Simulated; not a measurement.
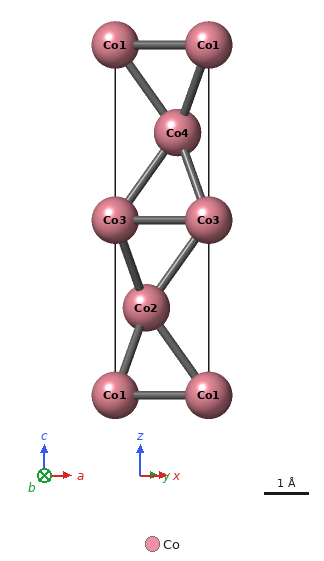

Crystalline Co (P6_3/mmc): the ratio of the cell's length along z to its lengths across, counted as 1 for the reference, is changed at fixed volume (a c/a path), with the atoms kept at their fractional coordinates. x, y and z are the Cartesian axes of the input. The picture shows the reference cell. A ball-and-stick model of the cell of the calculation, repeated 1 × 1 × 1 with one cell outlined, seen along the b axis.

Computed with an electronic-structure code, DFT PBE, scalar-relativistic, plane waves, PAW. Settings: plane-wave cutoff 420 eV; k-point mesh 24 × 24 × 8; occupations gaussian; smearing width 0.15 eV; collinear spin. Energies (free energies at the smearing named) are counted from the relaxed crystal.

```xyz
4
Lattice="2.4916 0.0000 0.0000 -1.2458 2.1578 0.0000 0.0000 0.0000 8.0933" Properties=species:S:1:pos:R:3 pbc="T T T"
Co    0.0000    0.0000    0.0000
Co    0.0000    1.4385    2.0233
Co    2.4916    0.0000    4.0467
Co    1.2458    0.7193    6.0700
```

What energies does the calculation give (the relative ratio: 0.85, 0.92, 1.00, 1.10, 1.20)?

Answer.
| axial ratio over its reference value | ΔE (meV/atom) |
| --- | --- |
| 0.85 | 159.3 |
| 0.92 | 44.8 |
| 1.00 | 0.0 |
| 1.10 | 63.4 |
| 1.20 | 222.8 |

The lowest computed point lies at the relative ratio 1.00 (0.0 meV/atom). At the ends of the scan the energy is 159.3 meV/atom (0.85) and 222.8 meV/atom (1.20). The distortion keeps the space group P6_3/mmc. At the relative ratio 1.20 the cell of the drawing goes a 2.492 → 2.345 Å, b 2.492 → 2.345 Å, c 8.093 → 9.139 Å.

Cost: 5 of the runs behind this (PBE single point; inputs of 4 atoms) took 94 s to 1.8 min of wall time each (median 1.7 min), on one thread of Intel Xeon Platinum 8375C (Ice Lake). Launch command: `dft run input.yaml --threads 1 --pin off --max-ram 2560MiB --backend cpu --events-out ev --progress --plain --runs-dir out`. The hosts were shared with other jobs. The program was a development build.
